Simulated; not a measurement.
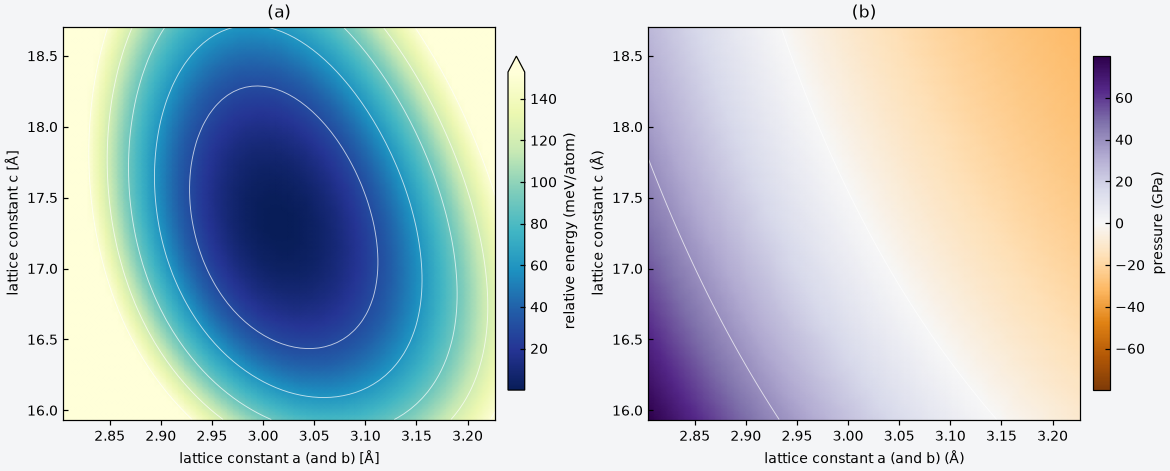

Al₂O₃ (R3m, No. 160; 5 atoms in the cell). The energy is mapped over the lattice constants a and c of the conventional cell. The first coordinate is: lattice constant a (and b); the second: lattice constant c. Nothing is relaxed (fractional coordinates fixed). The grid has 9 × 9 points. Points are written as (first, second). Energies: meV/atom, counted from the lowest grid point. Computed with an electronic-structure code, DFT PBEsol, scalar-relativistic, plane waves, PAW. Settings: cutoff 520 eV, k-mesh 9×9×9, gaussian smearing 0.05 eV, no spin polarisation.

Panel (a) is the energy and panel (b) the computed pressure on the same grid.

In the figure: a smooth colour map with a few white contour lines, one colour for all values above the top of the scale. Between grid points the surface is interpolated.

Q: How does the pressure vary over the map, and what is it at the lowest grid point?

A: It runs from −31 GPa at (3.227 Å, 18.706 Å) to 80 GPa at (2.805 Å, 15.935 Å). At the lowest grid point, (3.016 Å, 17.321 Å), it is 0 GPa.

PAW datasets: the set soft_1.

Run time: the run behind this (5 atoms in its input) took 5.6 min of wall time on one thread of Intel Xeon 6975P-C (Granite Rapids). The command was `dft run input.yaml --threads 1 --pin off --max-ram 2048MiB --backend cpu --events-out ev --progress --plain --runs-dir out`. The host was shared with other jobs. The program was a development build.
